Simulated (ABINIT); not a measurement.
# Single-point calculation, with input and output: TaN

TaN (Fm-3m, 2 atoms in the cell), computed with Kohn-Sham DFT of a periodic cell, LDA, JTH PAW LDA v2.0, no spin polarisation (ABINIT 10.8.3).

The structure derives from a Materials Project entry.

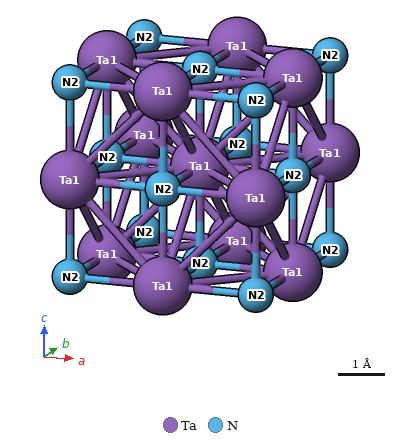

Fig. 1: The structure as given in the input (ball-and-stick view of the cell 4 times as large as that of the calculation, set on its symmetry axes, seen slightly off an axis; atoms are numbered from 1 in the order of the input). Near neighbours in the crystal (not all of them lie inside the picture): Ta has 6 N at 2.21 Å and 12 Ta at 3.13 Å; N has 6 Ta at 2.21 Å.

Results in brief

| quantity | value |
| --- | --- |
| outcome | converged |
| space group (tolerance 0.01 Å) | Fm-3m (225) |
| electrons treated | 18 |
| free energy | −1887.3943 eV |
| Fermi energy | 6.001 eV |
| gap on the k-point mesh | none (metallic) |
| pressure | −17.64 GPa |
| largest force (length of the vector) | under 0.001 eV/Å |
| hardware | 1 thread of Intel Xeon (Granite Rapids), 64 GiB of memory available, shared host |
| wall time | 9.9 s |
| peak memory | 0.11 GiB |

Spin–orbit coupling is left out, which matters for Ta. The cell is under a tension of 17.6 GPa at this level, so it is not at its volume of zero pressure.

Input
```
# Pseudopotentials
pp_dirpath "./"
pseudos "Ta.LDA_PW-JTH.xml, N.LDA_PW-JTH.xml"

# Structure
acell 3*1.0
rprim
     0.0000000000     4.1787948431     4.1787948431
     4.1787948431     0.0000000000     4.1787948431
     4.1787948431     4.1787948431     0.0000000000
ntypat 2
znucl 73 7
natom 2
typat 1 2
xcart
     2.2113230000     2.2113230000     2.2113230000
     0.0000000000     0.0000000000     0.0000000000 Angstrom

# Plane-wave basis
ecut 25.0
pawecutdg 47.0

# k points
kptopt 1
ngkpt 6 6 6
nshiftk 1
shiftk 0.0 0.0 0.0

# Exchange and correlation
ixc 7

# Bands and occupations
nband 13
occopt 3
tsmear 0.05 eV

# SCF cycle
nstep 100
tolvrs 1.0e-9

# Output
iomode 3
prtwf 0
prtden 0
prteig 0
prtebands 0
```

Launch command:
```bash
abinit run.abi > log 2>&1
```

Log
```
.Version 10.8.3 of ABINIT
 Symmetries : space group Fm -3 m (#225); Bravais cF (face-center cubic)
================================================================================
 Values of the parameters that define the memory need of the present run
     intxc =       0    ionmov =       0      iscf =      17    lmnmax =      18
     lnmax =       6     mgfft =      30  mpssoang =       3    mqgrid =    3001
     natom =       2  nloc_mem =       2    nspden =       1   nspinor =       1
    nsppol =       1      nsym =      48    n1xccc =       1    ntypat =       2
    occopt =       3   xclevel =       1
       mpw =         887          nfft =       27000          nkpt =          16
 PAW method is used; the additional fine FFT grid is defined by:
   mgfftf=        40    nfftf =     64000
================================================================================
================================================================================

--------------------------------------------------------------------------------
------------- Echo of variables that govern the present computation ------------
--------------------------------------------------------------------------------
 -outvars: echo values of preprocessed input variables --------
            acell      1.0000000000E+00  1.0000000000E+00  1.0000000000E+00 Bohr
              amu      1.80947900E+02  1.40067400E+01
             ecut      2.50000000E+01 Hartree
              ixc           7
         kptrlatt        6    0    0      0    6    0      0    0    6
          kptrlen      3.54582500E+01
            natom           2
            nband          13
            ngfft          30      30      30
          ngfftdg          40      40      40
             nkpt          16
            nstep         100
             nsym          48
           ntypat           2
           occopt           3
        pawecutdg      4.70000000E+01 Hartree
           prtden           0
        prtebands           0
           prteig           0
            prtwf           0
            rprim      0.0000000000E+00  4.1787948431E+00  4.1787948431E+00
                       4.1787948431E+00  0.0000000000E+00  4.1787948431E+00
                       4.1787948431E+00  4.1787948431E+00  0.0000000000E+00
          spgroup         225
           tolvrs      1.00000000E-09
           tsmear      1.83746611E-03 Hartree
            typat      1  2
           useylm           1
           xangst      2.2113230000E+00  2.2113230000E+00  2.2113230000E+00
                       1.4926896709E-09  1.4926896709E-09  1.4926896709E-09
            xcart      4.1787948459E+00  4.1787948459E+00  4.1787948459E+00
                       2.8207746690E-09  2.8207746690E-09  2.8207746690E-09
             xred      5.0000000034E-01  5.0000000034E-01  5.0000000034E-01
                       3.3751054729E-10  3.3751054729E-10  3.3751054729E-10
            znucl       73.00000    7.00000

================================================================================

 chkinp: Checking input parameters for consistency.

================================================================================
== DATASET  1 ==================================================================

--- !DatasetInfo
iteration_state: {dtset: 1, }
dimensions: {natom: 2, nkpt: 16, mband: 13, nsppol: 1, nspinor: 1, nspden: 1, mpw: 887, }
cutoff_energies: {ecut:  25.0, pawecutdg:  47.0, }
electrons: {nelect:   1.80000000E+01, charge:   0.00000000E+00, occopt:   3.00000000E+00, tsmear:   1.83746611E-03, }
meta: {optdriver: 0, ionmov: 0, optcell: 0, iscf: 17, paral_kgb: 0, }
...

 Exchange-correlation functional for the present dataset will be:
  LDA: Perdew-Wang 92 LSD fit to Ceperley-Alder data - ixc=7
  J.P.Perdew and Y.Wang, PRB 45, 13244 (1992)

 Real(R)+Recip(G) space primitive vectors, cartesian coordinates (Bohr,Bohr^-1):
 R(1)=  0.0000000  4.1787948  4.1787948  G(1)= -0.1196517  0.1196517  0.1196517
 R(2)=  4.1787948  0.0000000  4.1787948  G(2)=  0.1196517 -0.1196517  0.1196517
 R(3)=  4.1787948  4.1787948  0.0000000  G(3)=  0.1196517  0.1196517 -0.1196517
 Unit cell volume ucvol=  1.4594296E+02 bohr^3
 Angles (23,13,12)=  6.00000000E+01  6.00000000E+01  6.00000000E+01 degrees

 Coarse grid specifications (used for wave-functions):

 getcut: wavevector=  0.0000  0.0000  0.0000  ngfft=  30  30  30
         ecut(hartree)=     25.000   => boxcut(ratio)=   2.25789

 getcut : COMMENT -
  Note that boxcut > 2.2 ; recall that boxcut=Gcut(box)/Gcut(sphere) = 2
  is sufficient for exact treatment of convolution.
  Such a large boxcut is a waste : you could raise ecut
  e.g. ecut=   31.862819 Hartrees makes boxcut=2

 Fine grid specifications (used for densities):

 getcut: wavevector=  0.0000  0.0000  0.0000  ngfft=  40  40  40
         ecut(hartree)=     47.000   => boxcut(ratio)=   2.19321

--- Pseudopotential description ------------------------------------------------
- pspini: atom type   1  psp file is ./Ta.LDA_PW-JTH.xml
 Pseudopotential format is: paw10
 basis_size (lnmax)=  6 (lmn_size= 18), orbitals=   0   0   1   1   2   2
 Spheres core radius: rc_sph= 2.41973345
 Shapefunction is SIN type: shapef(r)=[sin(pi*r/rshp)/(pi*r/rshp)]**2
 Radius for shape functions =  2.11065461
 Compensation charge density is not taken into account in XC energy/potential

- pspini: atom type   2  psp file is ./N.LDA_PW-JTH.xml
 Pseudopotential format is: paw10
 basis_size (lnmax)=  4 (lmn_size=  8), orbitals=   0   0   1   1
 Spheres core radius: rc_sph= 1.20497474
 Shapefunction is SIN type: shapef(r)=[sin(pi*r/rshp)/(pi*r/rshp)]**2
 Radius for shape functions =  1.00243812
 Compensation charge density is not taken into account in XC energy/potential

   1.41668857E+03                                ecore*ucvol(ha*bohr**3)
--------------------------------------------------------------------------------

================================================================================

--- !BeginCycle
iteration_state: {dtset: 1, }
solver: {iscf: 17, nstep: 100, nline: 4, wfoptalg: 10, }
tolerances: {tolvrs: 1.00E-09, }
...

     iter   Etot(hartree)      deltaE(h)  residm     nres2
 ETOT  1  -66.295585862523    -6.630E+01 1.898E+01 7.630E+00
 ETOT  2  -69.507224326114    -3.212E+00 2.072E-01 7.712E+01
 ETOT  3  -69.423930012379     8.329E-02 7.358E-02 3.388E+01
 ETOT  4  -69.360295011824     6.364E-02 4.221E-02 1.381E+00
 ETOT  5  -69.373683811040    -1.339E-02 1.291E-02 7.311E+00
 ETOT  6  -69.361329006669     1.235E-02 2.145E-02 1.333E+00
 ETOT  7  -69.360574577228     7.544E-04 2.798E-03 2.917E-01
 ETOT  8  -69.361125584172    -5.510E-04 2.208E-03 2.262E-01
 ETOT  9  -69.360461692122     6.639E-04 3.197E-04 2.514E-02
 ETOT 10  -69.360509449031    -4.776E-05 2.130E-04 4.222E-02
 ETOT 11  -69.360476610342     3.284E-05 2.266E-05 1.484E-02
 ETOT 12  -69.360468399164     8.211E-06 3.313E-05 4.551E-03
 ETOT 13  -69.360753178666    -2.848E-04 3.560E-05 2.148E-01
 ETOT 14  -69.360730683414     2.250E-05 9.203E-06 2.238E-01
 ETOT 15  -69.360723436359     7.247E-06 5.557E-06 2.240E-01
 ETOT 16  -69.360700567218     2.287E-05 2.808E-06 2.052E-01
 ETOT 17  -69.360453589855     2.470E-04 1.782E-05 8.019E-05
 ETOT 18  -69.360460419753    -6.830E-06 1.515E-06 1.722E-04
 ETOT 19  -69.360460376758     4.300E-08 8.667E-07 1.397E-04
 ETOT 20  -69.360460360544     1.621E-08 5.366E-07 1.146E-04
 ETOT 21  -69.360460341980     1.856E-08 2.444E-07 9.585E-05
 ETOT 22  -69.360460331182     1.080E-08 2.316E-07 8.386E-05
 ETOT 23  -69.360460327490     3.692E-09 1.072E-07 7.962E-05
 ETOT 24  -69.360460292050     3.544E-08 1.036E-07 4.333E-05
 ETOT 25  -69.360460268386     2.366E-08 4.837E-08 1.777E-05
 ETOT 26  -69.360460252073     1.631E-08 4.405E-08 2.919E-07
 ETOT 27  -69.360460252252    -1.786E-10 2.291E-08 1.162E-07
 ETOT 28  -69.360460252176     7.554E-11 2.113E-08 4.709E-08
 ETOT 29  -69.360460252171     5.485E-12 1.122E-08 6.046E-08
 ETOT 30  -69.360460252121     4.930E-11 1.049E-08 1.434E-08
 ETOT 31  -69.360460252114     7.063E-12 5.632E-09 5.419E-09
 ETOT 32  -69.360460252109     4.945E-12 1.025E-08 1.253E-10

 At SCF step   32       nres2   =  1.25E-10 < tolvrs=  1.00E-09 =>converged.

 Cartesian components of stress tensor (hartree/bohr^3)
  sigma(1 1)=  5.99410653E-04  sigma(3 2)=  0.00000000E+00
  sigma(2 2)=  5.99410653E-04  sigma(3 1)=  0.00000000E+00
  sigma(3 3)=  5.99410653E-04  sigma(2 1)=  0.00000000E+00

--- !ResultsGS
iteration_state: {dtset: 1, }
comment   : Summary of ground state results
lattice_vectors:
- [  0.0000000,   4.1787948,   4.1787948, ]
- [  4.1787948,   0.0000000,   4.1787948, ]
- [  4.1787948,   4.1787948,   0.0000000, ]
lattice_lengths: [   5.90971,    5.90971,    5.90971, ]
lattice_angles: [ 60.000,  60.000,  60.000, ] # degrees, (23, 13, 12)
lattice_volume:   1.4594296E+02
convergence: {deltae:  4.945E-12, res2:  1.253E-10, residm:  1.025E-08, diffor: null, }
etotal    :  -6.93604603E+01
entropy   :   0.00000000E+00
fermie    :   2.20517012E-01
cartesian_stress_tensor: # hartree/bohr^3
- [  5.99410653E-04,   0.00000000E+00,   0.00000000E+00, ]
- [  0.00000000E+00,   5.99410653E-04,   0.00000000E+00, ]
- [  0.00000000E+00,   0.00000000E+00,   5.99410653E-04, ]
pressure_GPa:  -1.7635E+01
xred      :
- [  5.0000E-01,   5.0000E-01,   5.0000E-01, Ta]
- [  3.3751E-10,   3.3751E-10,   3.3751E-10,  N]
cartesian_forces: # hartree/bohr
- [ -0.00000000E+00,  -0.00000000E+00,  -0.00000000E+00, ]
- [ -0.00000000E+00,  -0.00000000E+00,  -0.00000000E+00, ]
force_length_stats: {min:   0.00000000E+00, max:   0.00000000E+00, mean:   0.00000000E+00, }
...

 Integrated electronic density in atomic spheres:
 ------------------------------------------------
 Atom  Sphere_radius  Integrated_density
    1        2.41973         10.73275099
    2        1.20497          2.53387438

================================================================================

 ----iterations are completed or convergence reached----

 Mean square residual over all n,k,spin=   86.177E-12; max=  10.252E-09
 reduced coordinates (array xred) for    2 atoms
       0.500000000338      0.500000000338      0.500000000338
       0.000000000338      0.000000000338      0.000000000338
 rms dE/dt=  0.0000E+00; max dE/dt=  0.0000E+00; dE/dt below (all hartree)
    1       0.000000000000      0.000000000000      0.000000000000
    2       0.000000000000      0.000000000000      0.000000000000

 cartesian coordinates (angstrom) at end:
    1      2.21132300000000     2.21132300000000     2.21132300000000
    2      0.00000000149269     0.00000000149269     0.00000000149269

 cartesian forces (hartree/bohr) at end:
    1     -0.00000000000000    -0.00000000000000    -0.00000000000000
    2     -0.00000000000000    -0.00000000000000    -0.00000000000000
 frms,max,avg= 0.0000000E+00 0.0000000E+00   0.000E+00  0.000E+00  0.000E+00 h/b

 cartesian forces (eV/Angstrom) at end:
    1     -0.00000000000000    -0.00000000000000    -0.00000000000000
    2     -0.00000000000000    -0.00000000000000    -0.00000000000000
 frms,max,avg= 0.0000000E+00 0.0000000E+00   0.000E+00  0.000E+00  0.000E+00 e/A
 length scales=  1.000000000000  1.000000000000  1.000000000000 bohr
              =  0.529177210544  0.529177210544  0.529177210544 angstroms
 Fermi (or HOMO) energy (hartree) =   0.22052   Average Vxc (hartree)=  -0.49719
 Eigenvalues (hartree) for nkpt=  16  k points:
 kpt#   1, nband= 13, wtk=  0.00463, kpt=  0.0000  0.0000  0.0000 (reduced coord)
  -2.33577   -1.09395   -1.09395   -1.09395   -0.45941    0.08275    0.08275    0.08275
   0.14287    0.14287    0.14287    0.21915    0.21915
      occupation numbers for kpt#   1
   2.00000    2.00000    2.00000    2.00000    2.00000    2.00000    2.00000    2.00000
   2.00000    2.00000    2.00000    1.35648    1.35648
 prteigrs : prtvol=0 or 1, do not print more k-points.

--- !EnergyTerms
iteration_state     : {dtset: 1, }
comment             : Components of total free energy in Hartree
kinetic             :  1.20377009752806E+01
hartree             :  8.11467948030429E+00
xc                  : -1.08401288656866E+01
Ewald energy        : -6.16881514960491E+01
psp_core            :  9.70713893169529E+00
local_psp           : -1.16748528837575E+01
PAW spherical_terms : -1.50163515431306E+01
internal            : -6.93599654013436E+01
'-kT*entropy'       : -4.96438998231713E-04
total_energy        : -6.93604618403418E+01
total_energy_eV     : -1.88739431733717E+03
...

--- !EnergyTermsDC
iteration_state     : {dtset: 1, }
comment             : '"Double-counting" decomposition of free energy'
band_energy         : -1.19754302449854E+01
Ewald energy        : -6.16881514960491E+01
psp_core            :  9.70713893169529E+00
xc_dc               : -1.16382141982012E+01
PAW spherical_terms :  6.23469319442941E+00
internal            : -6.93599638131111E+01
'-kT*entropy'       : -4.96438998231713E-04
total_energy_dc     : -6.93604602521093E+01
total_energy_dc_eV  : -1.88739427411916E+03
...

--- !EnergyTermsWithPAWCore
iteration_state     : {dtset: 1, }
comment             : 'Components of total free energy, including PAW core contributions'
Total energy        : -1.56502091676608E+04
Total energy DC     : -1.56502091660726E+04
Total energy (eV)   : -4.25863886491611E+05
Total energy DC (eV): -4.25863886448393E+05
...

 Cartesian components of stress tensor (hartree/bohr^3)
  sigma(1 1)=  5.99410653E-04  sigma(3 2)=  0.00000000E+00
  sigma(2 2)=  5.99410653E-04  sigma(3 1)=  0.00000000E+00
  sigma(3 3)=  5.99410653E-04  sigma(2 1)=  0.00000000E+00

-Cartesian components of stress tensor (GPa)         [Pressure= -1.7635E+01 GPa]
- sigma(1 1)=  1.76352703E+01  sigma(3 2)=  0.00000000E+00
- sigma(2 2)=  1.76352703E+01  sigma(3 1)=  0.00000000E+00
- sigma(3 3)=  1.76352703E+01  sigma(2 1)=  0.00000000E+00

== END DATASET(S) ==============================================================
================================================================================

 -outvars: echo values of variables after computation  --------
            acell      1.0000000000E+00  1.0000000000E+00  1.0000000000E+00 Bohr
           etotal     -6.9360460252E+01
            fcart     -0.0000000000E+00 -0.0000000000E+00 -0.0000000000E+00
                      -0.0000000000E+00 -0.0000000000E+00 -0.0000000000E+00
            rprim      0.0000000000E+00  4.1787948431E+00  4.1787948431E+00
                       4.1787948431E+00  0.0000000000E+00  4.1787948431E+00
                       4.1787948431E+00  4.1787948431E+00  0.0000000000E+00
           strten      5.9941065306E-04  5.9941065306E-04  5.9941065306E-04
                       0.0000000000E+00  0.0000000000E+00  0.0000000000E+00
           xangst      2.2113230000E+00  2.2113230000E+00  2.2113230000E+00
                       1.4926896709E-09  1.4926896709E-09  1.4926896709E-09
             xred      5.0000000034E-01  5.0000000034E-01  5.0000000034E-01
                       3.3751054729E-10  3.3751054729E-10  3.3751054729E-10
 Calculation completed.
```
